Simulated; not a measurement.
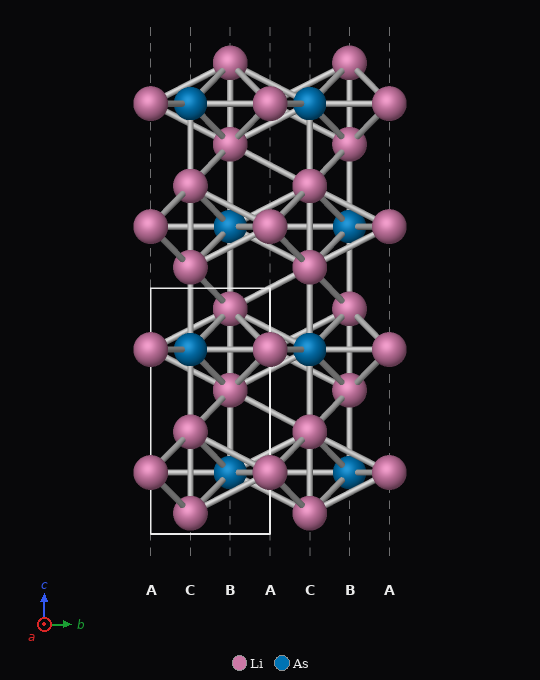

Projection along an edge of the hexagonal mesh, stacking direction c upwards. The dashed lines mark the three columns A (0, 0), B (1/3, 2/3) and C (2/3, 1/3). The sequence starts with the first layer at or above the cell's origin.

System Li₃As; source of the atomic positions: the end point of a relaxation with DFT PBE, scalar-relativistic, plane waves, PAW.

List the layers of one repeat.

Answer. Li(C) – Li(A)+As(B) – Li(C) – Li(B) – Li(A)+As(C) – Li(B) (six layers in 7.79 Å).

How are the As layers alone stacked?

Answer. As layers alone: BC, the hexagonal close-packed type.

Which positions between or in the As layers do the other atoms fill?

Answer. Li: four tetrahedral sites and two in-plane triangular sites in each hexagonal cell.

Run time: a run of the PBE cell relaxation behind this (8 atoms in its input) took 37 s (wall time) on one thread (processor not recorded). The program was a development build.
